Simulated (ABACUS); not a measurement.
## A series of single points on ZrO2

System: ZrO2 (P2₁/c, 12 atoms in the cell).
Method: Kohn-Sham DFT of a periodic cell, PBE, PseudoDojo NC SR 0.4.1 PBE standard, no spin polarisation (ABACUS 3.10.1).

The 7 runs differ only in the geometry, by an even scaling of the cell at fixed fractional positions. The structure derives from an entry of the Crystallography Open Database.

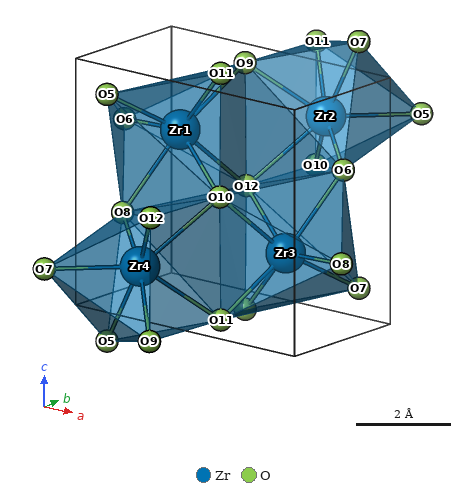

Figure 1. The structure of run 4 (polyhedral view of the cell of the calculation, seen slightly off an axis; polyhedra are completed across the faces of the cell; atoms are numbered from 1 in the order of the input).

## Input of run 4
```
INPUT_PARAMETERS
suffix              ZrO2
calculation         scf
basis_type          pw
pseudo_dir          ./
symmetry            1
dft_functional      pbe
ecutwfc             84
pseudo_rcut         10
nspin               1
nbands              58
ks_solver           dav
smearing_method     fd
smearing_sigma      0.00367493
scf_thr             1e-08
scf_nmax            100
mixing_type         broyden
mixing_beta         0.7
cal_force           1
cal_stress          1
kpar                4
```

## File STRU of run 4
```
ATOMIC_SPECIES
Zr 91.2240 Zr.upf
O 15.9990 O.upf

LATTICE_CONSTANT
1.8897261246

LATTICE_VECTORS
5.1487000000 0.0000000000 0.0000000000
0.0000000000 5.2023000000 0.0000000000
-0.8477618041 0.0000000000 5.2551587544

ATOMIC_POSITIONS
Direct

Zr
0.0
4
0.2762000000 0.4603000000 0.7090000000 1 1 1
0.7238000000 0.9603000000 0.7910000000 1 1 1
0.7238000000 0.5397000000 0.2910000000 1 1 1
0.2762000000 0.0397000000 0.2090000000 1 1 1

O
0.0
8
0.0694000000 0.1685000000 0.8463000000 1 1 1
0.9306000000 0.6685000000 0.6537000000 1 1 1
0.9306000000 0.8315000000 0.1537000000 1 1 1
0.0694000000 0.3315000000 0.3463000000 1 1 1
0.4490000000 0.7441000000 0.9792000000 1 1 1
0.5510000000 0.2441000000 0.5208000000 1 1 1
0.5510000000 0.2559000000 0.0208000000 1 1 1
0.4490000000 0.7559000000 0.4792000000 1 1 1
```

## File KPT of run 4
```
K_POINTS
0
Gamma
5 5 5 0 0 0
```

Command:
```bash
OMP_NUM_THREADS=1 mpirun -np 4 abacus > log
```

Run 5 differs from it as follows:
```diff
-5.1487000000 0.0000000000 0.0000000000
-0.0000000000 5.2023000000 0.0000000000
--0.8477618041 0.0000000000 5.2551587544
+5.1827983447 0.0000000000 0.0000000000
+0.0000000000 5.2367533219 0.0000000000
+-0.8533762843 0.0000000000 5.2899621445
```

## Results, with one run withheld

| run | volume per atom (Å³) | free energy per atom, from the lowest run given (meV) | pressure (GPa) | gap on the mesh (eV) |
| --- | --- | --- | --- | --- |
| 1 | 11.026 | 55.40 | 21.51 | 3.93 |
| 2 | 11.261 | 28.52 | 15.24 | 3.85 |
| 3 | 11.495 | 10.35 | 9.59 | 3.77 |
| 4 | 11.730 | 0.04 | 4.50 | 3.69 |
| 5 | 11.965 | ? | ? | ? |
| 6 | 12.199 | 0.00 | −4.25 | 3.55 |
| 7 | 12.434 | 8.95 | −7.99 | 3.48 |

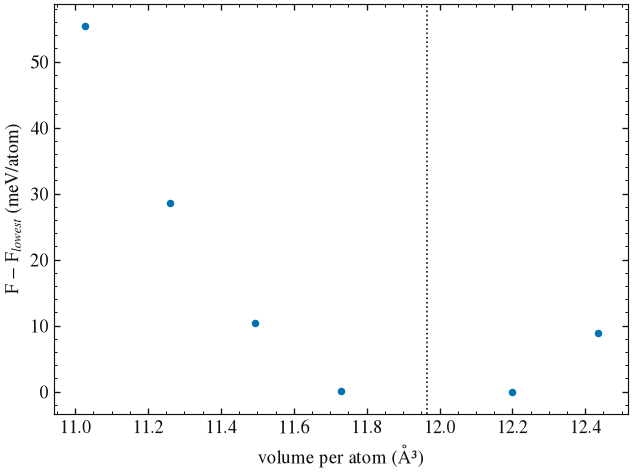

Figure 2. Free energy per atom of the runs given; the dotted line marks run 5.

What should run 5 give?

A cubic polynomial in V^(−2/3) (the Birch–Murnaghan form), fitted to the 6 runs given, misses them by at most 0.03 meV per atom. With x = V^(−2/3) − 0.19433 Å⁻², it reads F = 1.8586 + 3218.5 x + 5.1459e+05 x² + 2.6951e+05 x³ (meV per atom). At run 5 it gives −3.18 meV per atom, and the run itself gives −3.18. The slope of the fit gives a pressure −dF/dV of −0.07 GPa there, and the run prints −0.10 GPa. The fit has its minimum at 11.961 Å³ per atom, where V d²F/dV² gives 223 GPa. Cell shape and fractional positions are held, so this is the stiffness under even scaling; the relaxed bulk modulus wasn't computed. The gap on the mesh goes, without turning, from 3.93 eV in run 1 to 3.48 eV in run 7; run 5 has 3.62 eV. These are gaps of this functional on this mesh, which can miss the band edges; they aren't the measured gap.

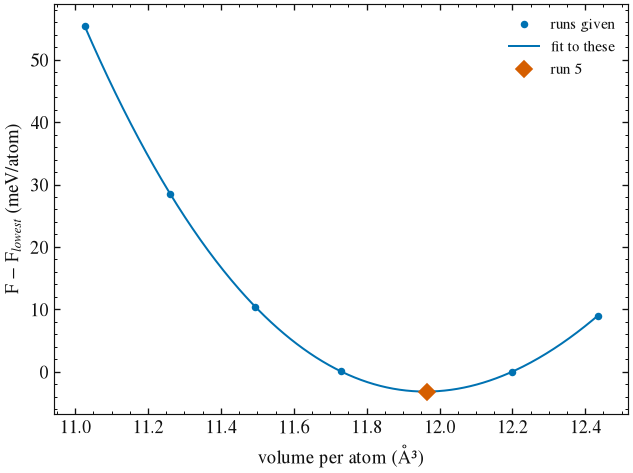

Figure 3. The fit and the withheld run.

## Some lines of the output (run 5)
```
[...]
 E_Fermi        0.8709752039         11.8502255896
 E_Fermi        0.8592948049         11.6913056082
 E_Fermi        0.8503284647         11.5693122916
 E_Fermi        0.8528231148         11.6032537468
 E_Fermi        0.8545869565         11.6272520449
 E_Fermi        0.8544002380         11.6247116099
 E_Fermi        0.8541682829         11.6215556982
 E_Fermi        0.8542575391         11.6227700906
 E_KS(sigma->0) -671.3157149938      -9133.7188808601
 E_Fermi        0.8542776267         11.6230433966
 final etot is -9133.7188809 eV
 EFERMI = 11.623043397 eV
 TOTAL-PRESSURE: -1.005565 KBAR
 !FINAL_ETOT_IS -9133.7188808600858465 eV
```

Time and hardware: 7 timed runs behind this (PBE equation of state; inputs of 12 atoms) took 2.6 to 3.2 min of wall time each (median 2.8 min), on 4 MPI ranks of AMD EPYC 7R43 (Zen 3). The hosts were shared with other jobs, which can slow a run.
